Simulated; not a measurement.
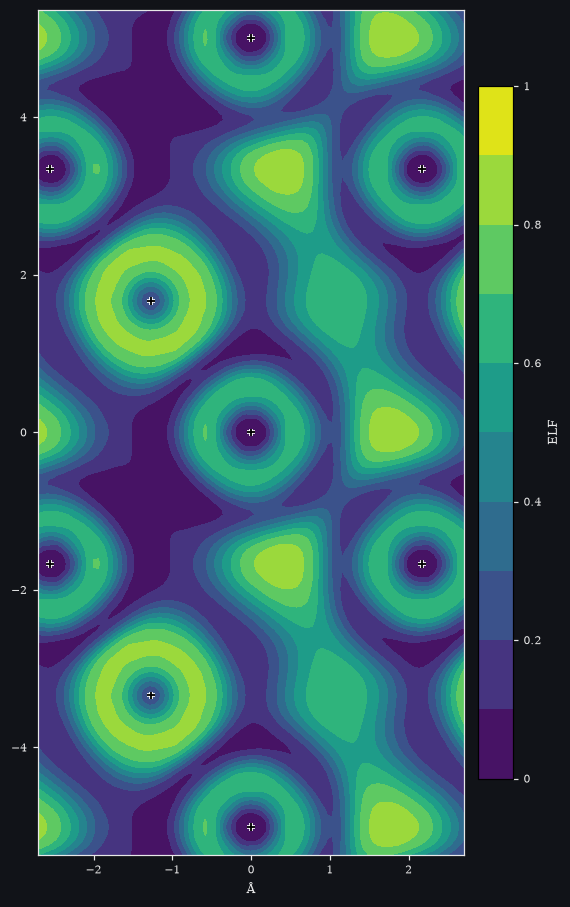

The electron localisation function on a plane through atoms (crosses mark nuclei in the plane).

Theory: DFT r2SCAN, scalar-relativistic, plane waves, PAW.

Candidates:
A. Sn, a = 6.56 Å, b = 6.56 Å, c = 6.56 Å, α = 90.00°, β = 90.00°, γ = 90.00°. Space group Fd-3m; a cell that goes back to a database of computed crystals (as listed there, or changed since), not necessarily the ambient phase.
B. Ti2O, a = 2.89 Å, b = 2.89 Å, c = 4.72 Å, α = 90.00°, β = 90.00°, γ = 120.00°. Space group P-3m1; changed on purpose from its base cell (equal strain along all axes, cell held, atoms relaxed: -2.0 %); computed pressure about 14 GPa in this cell; computed without spin polarisation.

Q: Which system is this?

A: Candidate B: Ti2O on the (110) plane of the conventional cell, which holds Ti and O. Ti–O (2.10 Å): the ELF peaks at about 0.80 in the valence shell of O, 0.6 Å from its nucleus, and is about 0.10 at the midpoint (no shared electron pair shows on this line). Ti–Ti (2.74 Å): the ELF is about 0.25 at the midpoint; no localised pair shows between them.

Wall-clock times: r2SCAN cell relaxation (2 atoms), 38 s on one thread of Arm Neoverse V2; r2SCAN relaxation (3 atoms), 1.8 min on one thread of Intel Xeon 6975P-C (Granite Rapids). The times give a sense of scale, and aren't a controlled comparison. The hosts were shared, so the times are rough. The program was a development build.
